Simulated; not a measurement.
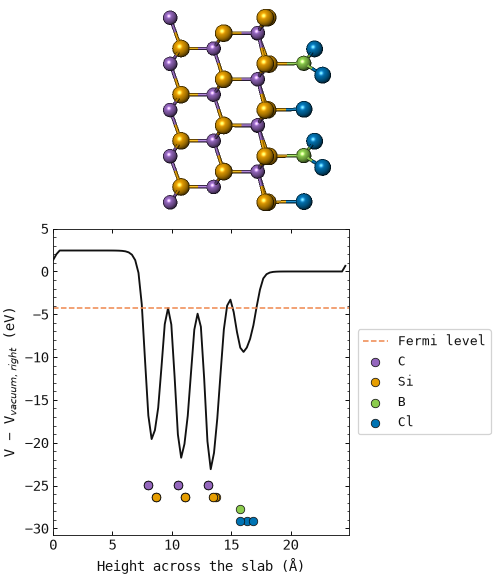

Plane-averaged electrostatic potential energy of an electron across the slab; circles at the bottom mark the heights of the atoms. The structure is drawn too.

Input of the run:

```
crystal:
  lattice:
    - [6.1499993385, 0.0, 0.0]
    - [-3.0749996692, 5.3260556604, 0.0]
    - [0.0, 0.0, 24.8886351117]
  atoms:
    - { symbol: C, position: [0.5, 0.0, 0.3214318489] }
    - { symbol: C, position: [0.5, 0.5, 0.3214318489] }
    - { symbol: C, position: [0.0, 0.0, 0.3214318489] }
    - { symbol: C, position: [0.0, 0.5, 0.3214318489] }
    - { symbol: Si, position: [0.1666666667, 0.8333333333, 0.3466514592] }
    - { symbol: Si, position: [0.1666666667, 0.3333333333, 0.3466514592] }
    - { symbol: Si, position: [0.6666666667, 0.8333333333, 0.3466514592] }
    - { symbol: Si, position: [0.6666666667, 0.3333333333, 0.3466514592] }
    - { symbol: C, position: [0.6666666667, 0.8333333333, 0.4223102902] }
    - { symbol: C, position: [0.6666666667, 0.3333333333, 0.4223102902] }
    - { symbol: C, position: [0.1666666667, 0.8333333333, 0.4223102902] }
    - { symbol: C, position: [0.1666666667, 0.3333333333, 0.4223102902] }
    - { symbol: Si, position: [0.3328947856, 0.6661858445, 0.4459030971] }
    - { symbol: Si, position: [0.3328813005, 0.1667045889, 0.4459122964] }
    - { symbol: Si, position: [0.8348344836, 0.6674102143, 0.4454290939] }
    - { symbol: Si, position: [0.8343853625, 0.1671907642, 0.4454725259] }
    - { symbol: C, position: [0.8342241391, 0.6670459835, 0.5243854425] }
    - { symbol: C, position: [0.8307971605, 0.1653710978, 0.5247139321] }
    - { symbol: C, position: [0.3369129631, 0.6671123937, 0.524184443] }
    - { symbol: C, position: [0.3368473451, 0.1696553469, 0.5242004721] }
    - { symbol: Si, position: [0.504321851, 0.5021430296, 0.5504861508] }
    - { symbol: Si, position: [0.4971947669, -0.0014675275, 0.5474289945] }
    - { symbol: Si, position: [0.000769994, 0.5001400298, 0.5418918909] }
    - { symbol: Si, position: [0.0007117774, 0.0005186689, 0.5419362628] }
    - { symbol: B, position: [0.4875115686, 0.4935724527, 0.6311724272] }
    - { symbol: Cl, position: [0.1761932472, 0.337706759, 0.656290558] }
    - { symbol: Cl, position: [0.7441798787, 0.6216867955, 0.6749758689] }
    - { symbol: Cl, position: [0.4844695704, -0.0079856049, 0.6318292436] }
basis:
  ecutwfc: 420
kpoints:
  mp_grid: { grid: [3, 3, 1] }
hamiltonian:
  xc: pbe
  dispersion: d3bj
scf:
  occupations: { method: gaussian, width: 0.05 }
output:
  forces: true
  eigenvalues: true
  write_density: true
  volumetric_format: npy
efield:
  axis: 3
  dipole_correction: true
  ramp_width: 0.04
```

Command:
```bash
dft run input.yaml --threads 2 --pin off --max-ram 6144MiB --backend cpu --events-out ev --progress --plain --runs-dir out
```

Read off the work function of each face.

The work function is 4.29 eV at the right face and 6.74 eV at the left.

Do the two faces differ, and what does that say about the slab's dipole?

The vacuum level is 2.45 eV higher at the left than at the right, so the slab carries a dipole along its normal; the ramp in the vacuum, at or near the edge of the plot, is the dipole correction that keeps each side flat.

How thick are slab and vacuum?

The outermost atoms are 8.8 Å apart, which leaves 16.1 Å of vacuum in a cell 24.9 Å high.

The atoms aren't at rest in this cell (largest force 3.3 eV/Å), so the relaxed material can differ.

The PBE+D3(BJ) single point behind this (28 atoms in its input) needed 25 s of wall time on 2 threads of Intel Xeon Platinum 8375C (Ice Lake), with a peak memory of 1.3 GiB. The host was shared with other jobs. The program was a development build.
